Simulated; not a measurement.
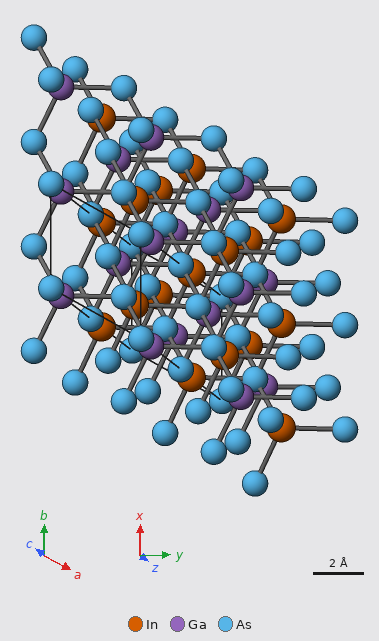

A scan of solid InGaAs2 (R3m): the cell is strained along x alone, with the atoms kept at their fractional coordinates. x, y and z are the Cartesian axes of the input. The picture shows the reference cell. Style: ball-and-stick. Shown: the conventional cell (3 times the calculation's cell), repeated 2 × 2 × 1 with one cell outlined, along the c axis, with a slight tilt. Lengths and directions refer to the drawn axes.

These are results of an electronic-structure code, DFT PBE, scalar-relativistic, plane waves, PAW, not measurements. (plane-wave cutoff 420 eV; k-point mesh 12 × 12 × 12; occupations gaussian; smearing width 0.15 eV; no spin polarisation). Energies (free energies at the smearing named) are counted from the relaxed crystal.

```
In Ga As
1.0
     2.11026    1.21836    6.91359
    -2.11026    1.21836    6.91359
     0.00000   -2.43671    6.91359
In Ga As
1 1 2
Direct
  0.62450 0.62450 0.62450
  0.12485 0.12485 0.12485
  0.00513 0.00513 0.00513
  0.49551 0.49551 0.49551
```

### What energies does the calculation give (the strain: −0.1500, −0.0750, 0.0000, 0.0375, 0.1125)?

| strain | E − E(ref) (meV/atom) |
| --- | --- |
| −0.1500 | 329 |
| −0.0750 | 66 |
| 0.0000 | 0 |
| 0.0375 | 12 |
| 0.1125 | 89 |

The lowest computed point lies at the strain 0.00 (0 meV/atom). The end points stand at 329 meV/atom (−0.15) and 89 meV/atom (0.1125). The distortion takes the space group from R3m to Cm. At the strain −0.15 the cell of the drawing goes a 4.221 → 4.071 Å, b 4.221 → 3.587 Å, γ 120.0° → 116.1°.

As a plot:

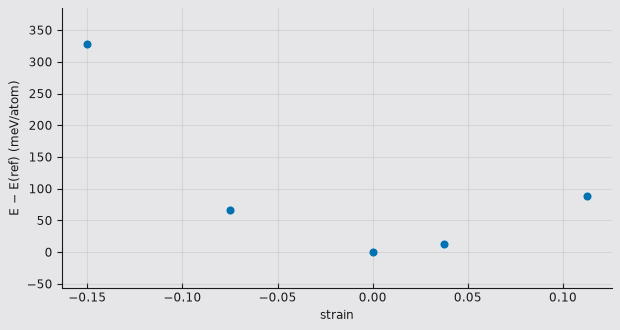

Run times: 5 of the runs behind this (PBE single point; inputs of 4 atoms) needed 57 s to 3.2 min of wall time each (median 2.7 min), on one thread of AMD EPYC 7R43 (Zen 3). Launch command: `dft run input.yaml --threads 1 --pin off --max-ram 2560MiB --backend cpu --events-out ev --progress --plain --runs-dir out`. The hosts were shared, so the times are rough. The program was a development build.
